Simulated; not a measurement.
**Geometry relaxation, with input and output: Zn8O7 (charge +1) (part 2 of 2)**

Continued. System: Zn8O7 (defect cell, 15 atoms in the cell, total charge +1). Method: DFT PBE, scalar-relativistic, plane waves, PAW, spin-polarised; cutoff 420 eV, 1×1×1 k-mesh, Gaussian smearing of 0.01 eV, collinear spins. The structure derives from a Materials Project entry. It belongs to a series of runs on one base structure; here: O vacancy (site b), charge +1, atoms relaxed at the host's cell, started again with a moment of 3 μB.

Geometry of the input (Å; fractional positions):
```
0.0000  0.0000  5.2932
6.5588  -0.0000  0.0000
-3.2794  5.6801  0.0000
Zn 0.5409  0.3333  0.1667
Zn 0.4984  0.3300  0.6650
Zn 0.4984  0.8350  0.1700
Zn 0.4984  0.8350  0.6650
Zn -0.0045  0.1737  0.3263
Zn -0.0045  0.1737  0.8474
Zn -0.0045  0.6526  0.3263
Zn -0.0020  0.6667  0.8333
O  0.8781  0.3302  0.6651
O  0.8781  0.8349  0.1698
O  0.8781  0.8349  0.6651
O  0.3772  0.1730  0.3270
O  0.3772  0.1730  0.8460
O  0.3772  0.6540  0.3270
O  0.3765  0.6667  0.8333
```

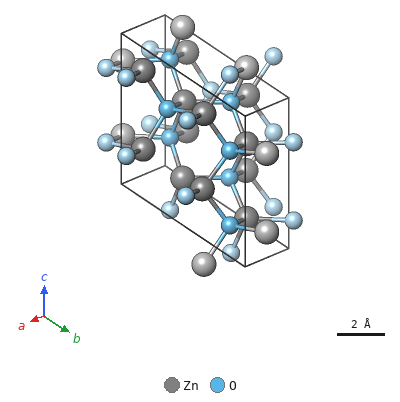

The geometry at step 1 of the log (ball-and-stick view of the cell of the calculation, seen slightly off an axis; neighbours outside the cell are drawn fainter).

Log, continued
```
SCF iter   1: F=—  HF=-30533.060273 eV  |F-HF|=—  |Δ(HF+E_count)|=         —  Δρ=2.82e-5 (↑1.97e-5 ↓2.82e-5)  dr2=3.85e-6  dr2_m=2.90e-7  M=1.000 μB ∫|m|=1.128 μB  β_m=0.30  ethr=2.81e-9  ⟨swp⟩=1.0  Hψ=412  notcnv=0
preconditioner: auto → Kerker (q_TF=auto, 2.568 Å⁻¹)  [metal: Δε(μ)=0.000 eV  Ē_g=11.903 eV  σ=0.010 eV  W_gap=0.00  n_scr=58 (ndim 8)  ℏωp=31.0 eV  f_vac=0.038  D(μ)=112.84/eV (n_scr^D=3532)]
spin=Collinear: Kerker preconditioning applied to the charge; magnetization (m = ρ↑ − ρ↓) channel mixes plain (no charge-response kernel on spin).
SCF iter   2: F=—  HF=-30533.060274 eV  |F-HF|=—  |Δ(HF+E_count)|=   5.41e-8  Δρ=1.54e-5 (↑1.39e-5 ↓1.54e-5)  dr2=1.70e-6  dr2_m=1.28e-7  M=1.000 μB ∫|m|=1.128 μB  β_m=0.45  ethr=2.81e-9  ⟨swp⟩=1.5  Hψ=216  notcnv=0
SCF iter   3: F=—  HF=-30533.060274 eV  |F-HF|=—  |Δ(HF+E_count)|=   3.58e-7  Δρ=1.04e-5 (↑8.83e-6 ↓1.04e-5)  dr2=1.04e-6  dr2_m=4.41e-8  M=1.000 μB ∫|m|=1.128 μB  β_m=0.65  ethr=1.24e-9  ⟨swp⟩=1.0  Hψ=154  notcnv=0
SCF iter   4: F=—  HF=-30533.060274 eV  |F-HF|=—  |Δ(HF+E_count)|=   1.85e-7  Δρ=5.21e-6 (↑3.81e-6 ↓5.21e-6)  dr2=3.44e-7  dr2_m=2.65e-9  M=1.000 μB ∫|m|=1.127 μB  β_m=0.63  ethr=7.61e-10  ⟨swp⟩=2.0  Hψ=244  notcnv=0
SCF iter   5: F=—  HF=-30533.060274 eV  |F-HF|=—  |Δ(HF+E_count)|=   2.39e-9  Δρ=2.83e-6 (↑2.36e-6 ↓2.83e-6)  dr2=1.23e-7  dr2_m=1.49e-9  M=1.000 μB ∫|m|=1.127 μB  β_m=0.82  ethr=2.51e-10  ⟨swp⟩=2.0  Hψ=180  notcnv=0
SCF iter   6: F=-30533.060274 eV  HF=-30533.060274 eV  |F-HF|=3.51e-9  |Δ(HF+E_count)|=   1.90e-8  Δρ=8.34e-7 (↑8.06e-7 ↓8.34e-7)  dr2=1.18e-8  dr2_m=9.81e-11  M=1.000 μB ∫|m|=1.127 μB  ethr=7.30e-11  ⟨swp⟩=5.0  Hψ=647  notcnv=0
SCF 2 converged in 6 iterations: F = -30533.060274 eV  dr2 = 1.18e-8
relax step   2: F+E_penalty+E_count = -30533.06027408 eV  Δ(F+E_penalty+E_count) = -2.249e-6 eV  max|allowed force component| = 4.598e-3 eV/Å  Δτ_max = 0.0000 Å  (6 SCF iters, accepted)
SCF converged after 6 iterations
Magnetization: 1.0000 μB (69.0000 up, 68.0000 down)
Absolute magnetization: 1.1330 μB (∫|ρ↑−ρ↓|, with the PAW one-centre terms)
Spin contamination: 0.0015 ħ² per cell (⟨S²⟩ above its minimum at these occupations)
Per-site moments (μB) at R_I (Å): [(0.0172765421033915, 0.8320188300468843), (0.04385945568806409, 0.8288655522504326), (0.0438594556880641, 0.8288655522504326), (0.04385945568806404, 0.8288655522504326), (0.009598886232817365, 0.8334830897781877), (0.009598886232817329, 0.8334830897781877), (0.009598886232817268, 0.8334830897781877), (0.03870175578484075, 0.8263144837011444), (0.07383440024221868, 0.8288655522504326), (0.07383440024221838, 0.8288655522504326), (0.07383440024221838, 0.8288655522504326), (0.11227248652671341, 0.8320188300468847), (0.1122724865267134, 0.8320188300468849), (0.11227248652671348, 0.8320188300468843), (0.2048332402710318, 0.8263144837011444)]
Free energy (F): -30533.060274 eV
Harris-Foulkes:  -30533.060274 eV  (|F-HF|=3.51e-9)
Internal energy: -30533.054632 eV  (E = F + TS)
E sigma→0 (E₀):  -30533.057453 eV
Entropy (-TS):   -0.005642 eV (-0.376 meV/atom)
Fermi energy:    6.067246 eV
--- Per-component energies (eV) ---
  E_band       = 125.592916
  E_kinetic    = 2243.635082
  E_local      = -16056.104890  (includes V_loc(G=0)·N_el)
  E_nonlocal   = 5267.707299
  E_hartree    = 6586.014117
  E_xc         = -1592.706423
  E_vxc        = -1047.367522  (∫ρ·V_xc dr)
  E_paw        = -15745.859500  (= ΣΔE_a)
  E_vpaw       = -3454.318752  (= ΣTr[D̂ρ^β])
  E_aug_tail   = 0.013945  (compensation charges beyond the density's cutoff)
  E_ewald      = -11235.754261
  E_smearing   = -0.005642  (= −TS)
  E_closure    = 0.000000  (closes the sum)
  E_deformation_potential = 13.074609  (in the stress; not in F)
  Σ components = -30533.060274   (vs F -30533.060274, Δ=0.00e0)
--- Forces (eV/Å), atoms counted from 1 ---
  atom   1  Zn    -0.00000000    -0.00000000    -0.00030102
  atom   2  Zn     0.00038234     0.00022074     0.00101857
  atom   3  Zn    -0.00000000    -0.00044149     0.00101857
  atom   4  Zn    -0.00038234     0.00022074     0.00101857
  atom   5  Zn     0.00031818    -0.00018370     0.00058458
  atom   6  Zn     0.00000000     0.00036741     0.00058458
  atom   7  Zn    -0.00031818    -0.00018370     0.00058458
  atom   8  Zn     0.00000000     0.00000000     0.00051825
  atom   9  O      0.00129770     0.00074923     0.00059071
  atom  10  O     -0.00000000    -0.00149846     0.00059071
  atom  11  O     -0.00129770     0.00074923     0.00059071
  atom  12  O      0.00100216    -0.00057859    -0.00073634
  atom  13  O      0.00000000     0.00115719    -0.00073634
  atom  14  O     -0.00100216    -0.00057859    -0.00073634
  atom  15  O     -0.00000000     0.00000000    -0.00459833
  max |Σ_I F_I| component: 8.54e-6 eV/Å
--- Charged-cell corrections in eV (Makov–Payne, q = +1.000 e, ε = [10.553, 10.553, 11.588]) ---
  F (periodic)     = -30533.060274  (uncorrected; the corrections below are reported, never added to it)
  E_corr1          = +0.321287  (monopole, q²α_M/2ε̄L, of the cell on which ε is isotropic)
  F Makov-Payne    = -30532.738987  (F + E_corr1; no measured alignment; for a localised charge, not one spread in a band: unchecked)
  no potential alignment in this run, which stands beside a crystal: run the host's input off dft write-host-input, and read the two finished runs by dft place-levels (neither reads a slab, a wire or a sheet, whose cell leaves a vacuum)
--- Band table (eV) ---
  k-point 0 ↑: bands = ["-11.4435", "-10.9369", "-10.8325", "-10.8325", "-10.8194", "-10.6395", "-10.6395", "0.4754", "0.4754", "0.5077", "0.5824", "0.5824", "0.6424", "0.7230", "0.7230", "0.7590", "0.7590", "0.7909", "0.8121", "0.9332", "0.9332", "0.9385", "1.0995", "1.0995", "1.1274", "1.2390", "1.2390", "1.2426", "1.4392", "1.4856", "1.4856", "1.5197", "1.5197", "1.5280", "1.5986", "1.5986", "1.6206", "1.6682", "1.6682", "1.6931", "1.6978", "1.6978", "1.7356", "1.7606", "1.7606", "1.8074", "1.8074", "1.9354", "2.1544", "2.4213", "2.4213", "2.8051", "3.1406", "3.1406", "3.5298", "3.5298", "4.0461", "4.0768", "4.4906", "4.4906", "4.9029", "4.9230", "4.9230", "5.3352", "5.3905", "5.3905", "5.7468", "5.8156", "5.8156", "9.0436", "10.7641", "10.7641", "11.2307", "11.9191", "12.3854", "12.3854", "12.9284", "13.8028", "13.8028", "13.9121", "13.9121", "14.1064", "14.8501", "15.8575", "16.5359"]
  k-point 0 ↓: bands = ["-11.2520", "-10.6842", "-10.6842", "-10.6679", "-10.6479", "-10.4813", "-10.4813", "0.5424", "0.5424", "0.5595", "0.6657", "0.6657", "0.6745", "0.7913", "0.7913", "0.8209", "0.8209", "0.8482", "0.8656", "0.9607", "0.9797", "0.9797", "1.1399", "1.1399", "1.1647", "1.3035", "1.3035", "1.3061", "1.4798", "1.5035", "1.5035", "1.5422", "1.5422", "1.5766", "1.6373", "1.6373", "1.6443", "1.6871", "1.6871", "1.7214", "1.7309", "1.7309", "1.7586", "1.7942", "1.7942", "1.8476", "1.8476", "1.9831", "2.2080", "2.5321", "2.5321", "2.9063", "3.2180", "3.2180", "3.5748", "3.5748", "4.1258", "4.2265", "4.6943", "4.6943", "4.9307", "4.9914", "4.9914", "5.4988", "5.5557", "5.5557", "5.8213", "6.0672", "6.0672", "9.0789", "10.7994", "10.7994", "11.2547", "11.9377", "12.4752", "12.4752", "12.9782", "13.8162", "13.8162", "13.9234", "13.9234", "14.1331", "14.9092", "15.8942", "16.5603"]
--- Relaxed structure (2 steps of the walk, 2 accepted, 0 SCFs on fresh bases) ---
  F+E_penalty+E_count = -30533.06027408 eV   max|allowed force component| = 4.598e-3 eV/Å
  atoms:
    - { symbol: Zn, position: [0.5409333492999999, 0.33333333333333337, 0.1666666666666667] }
    - { symbol: Zn, position: [0.4984411748999999, 0.33004777406666663, 0.6650238870333334] }
    - { symbol: Zn, position: [0.4984411748999999, 0.8349761129666665, 0.1699522259333333] }
    - { symbol: Zn, position: [0.4984411748999999, 0.8349761129666664, 0.6650238870333333] }
    - { symbol: Zn, position: [-0.004548373399999999, 0.1736983002999999, 0.3263016997] }
    - { symbol: Zn, position: [-0.004548373399999999, 0.17369830029999989, 0.8473966005999999] }
    - { symbol: Zn, position: [-0.004548373399999999, 0.6526033993999998, 0.32630169969999995] }
    - { symbol: Zn, position: [-0.0019810439999999995, 0.6666666666666665, 0.8333333333333333] }
    - { symbol: O, position: [0.8780524160999996, 0.33021351679999983, 0.6651067583999999] }
    - { symbol: O, position: [0.8780524160999996, 0.8348932415999998, 0.16978648319999998] }
    - { symbol: O, position: [0.8780524160999996, 0.8348932415999997, 0.6651067583999999] }
    - { symbol: O, position: [0.3771748586999999, 0.17301316469999994, 0.3269868353] }
    - { symbol: O, position: [0.3771748586999999, 0.17301316469999986, 0.8460263293999999] }
    - { symbol: O, position: [0.3771748586999999, 0.6539736705999999, 0.32698683529999995] }
    - { symbol: O, position: [0.3764618775999999, 0.6666666666666665, 0.8333333333333333] }
--- Löwdin populations: 15 sites ---
  site symbol       q [e]    m [muB]
     0     Zn     10.7966     0.0113
     1     Zn     10.5075     0.0286
     2     Zn     10.5075     0.0286
     3     Zn     10.5075     0.0286
     4     Zn     10.7667     0.0057
     5     Zn     10.7667     0.0057
     6     Zn     10.7667     0.0057
     7     Zn     10.5154     0.0266
     8      O      7.2163     0.0857
     9      O      7.2163     0.0857
    10      O      7.2163     0.0857
    11      O      7.2151     0.1301
    12      O      7.2151     0.1301
    13      O      7.2151     0.1301
    14      O      7.1622     0.2341
  spilling = 0.010285 (of n_electrons = 137.000000)
```

File populations.tsv
```
# site	symbol	l	j	q_up	q_dn
# orbitals = lowdin
# n_electrons = 137.000000
# spilling = 0.010285
0	Zn	0_4S	-	0.415125	0.418976
0	Zn	2_3D	-	4.988823	4.973638
1	Zn	0_4S	-	0.276150	0.285341
1	Zn	2_3D	-	4.991894	4.954088
2	Zn	0_4S	-	0.276150	0.285341
2	Zn	2_3D	-	4.991894	4.954088
3	Zn	0_4S	-	0.276150	0.285341
3	Zn	2_3D	-	4.991894	4.954088
4	Zn	0_4S	-	0.399922	0.402887
4	Zn	2_3D	-	4.986254	4.977618
5	Zn	0_4S	-	0.399922	0.402887
5	Zn	2_3D	-	4.986254	4.977618
6	Zn	0_4S	-	0.399922	0.402887
6	Zn	2_3D	-	4.986254	4.977618
7	Zn	0_4S	-	0.279655	0.286920
7	Zn	2_3D	-	4.991336	4.957521
8	O	0_2S	-	0.955758	0.955400
8	O	1_2P	-	2.695249	2.609917
9	O	0_2S	-	0.955758	0.955400
9	O	1_2P	-	2.695249	2.609917
10	O	0_2S	-	0.955758	0.955400
10	O	1_2P	-	2.695249	2.609917
11	O	0_2S	-	0.954781	0.953793
11	O	1_2P	-	2.717811	2.588716
12	O	0_2S	-	0.954781	0.953793
12	O	1_2P	-	2.717811	2.588716
13	O	0_2S	-	0.954781	0.953793
13	O	1_2P	-	2.717811	2.588716
14	O	0_2S	-	0.941113	0.938974
14	O	1_2P	-	2.757003	2.525083
```

Trajectory as extended XYZ (Å, eV, eV/Å), 2 frames, from step=1 to step=2
```
15
Lattice="0.0000 0.0000 5.2932 6.5588 -0.0000 0.0000 -3.2794 5.6801 0.0000" Properties=species:S:1:pos:R:3:forces:R:3 step=1 energy=-30533.06027
Zn    1.6397    0.9467    2.8633    0.0000   0.0000  -0.0003
Zn   -0.0162    3.7774    2.6384    0.0009   0.0005   0.0012
Zn    4.9191    0.9653    2.6384    0.0000  -0.0010   0.0012
Zn    3.2956    3.7774    2.6384   -0.0009   0.0005   0.0012
Zn    0.0692    1.8534   -0.0241    0.0005  -0.0003   0.0003
Zn   -1.6397    4.8133   -0.0241    0.0000   0.0006   0.0003
Zn    3.2102    1.8534   -0.0241   -0.0005  -0.0003   0.0003
Zn    1.6397    4.7334   -0.0105    0.0000   0.0000   0.0003
O    -0.0153    3.7779    4.6477    0.0012   0.0007   0.0006
O     4.9191    0.9644    4.6477    0.0000  -0.0014   0.0006
O     3.2947    3.7779    4.6477   -0.0012   0.0007   0.0006
O     0.0624    1.8573    1.9965    0.0012  -0.0007  -0.0007
O    -1.6397    4.8055    1.9965    0.0000   0.0014  -0.0007
O     3.2170    1.8573    1.9965   -0.0012  -0.0007  -0.0007
O     1.6397    4.7334    1.9927    0.0000   0.0000  -0.0043
15
Lattice="0.0000 0.0000 5.2932 6.5588 -0.0000 0.0000 -3.2794 5.6801 0.0000" Properties=species:S:1:pos:R:3:forces:R:3 step=2 energy=-30533.06027
Zn    1.6397    0.9467    2.8633    0.0000   0.0000  -0.0003
Zn   -0.0162    3.7774    2.6384    0.0004   0.0002   0.0010
Zn    4.9191    0.9653    2.6384    0.0000  -0.0004   0.0010
Zn    3.2956    3.7774    2.6384   -0.0004   0.0002   0.0010
Zn    0.0692    1.8534   -0.0241    0.0003  -0.0002   0.0006
Zn   -1.6397    4.8133   -0.0241    0.0000   0.0004   0.0006
Zn    3.2102    1.8534   -0.0241   -0.0003  -0.0002   0.0006
Zn    1.6397    4.7334   -0.0105    0.0000   0.0000   0.0005
O    -0.0153    3.7779    4.6477    0.0013   0.0007   0.0006
O     4.9191    0.9644    4.6477    0.0000  -0.0015   0.0006
O     3.2947    3.7779    4.6477   -0.0013   0.0007   0.0006
O     0.0624    1.8573    1.9965    0.0010  -0.0006  -0.0007
O    -1.6397    4.8055    1.9965    0.0000   0.0012  -0.0007
O     3.2170    1.8573    1.9965   -0.0010  -0.0006  -0.0007
O     1.6397    4.7334    1.9927    0.0000   0.0000  -0.0046
```

Key numbers

```tsv
quantity	value
outcome	converged
electrons treated	137
free energy	−30533.0603 eV
Fermi energy	6.067 eV
gap on the k-point mesh	none (metallic)
net moment of the cell	1.00 μB
integrated absolute moment	1.13 μB
final volume	197.20 Å³
largest force (length of the vector) at the end	0.005 eV/Å
hardware	4 threads of AMD EPYC (Zen 4), 24 GiB of memory available, shared host
wall time	1.8 s (CPU time 5.7 s)
peak memory	0.51 GiB
```

Remarks

The k-point mesh is coarse (a preliminary or cheap run), so energies and forces are approximate. The cell is charged and computed with a neutralising background, so its energy and pressure depend on the cell and aren't those of a real crystal.
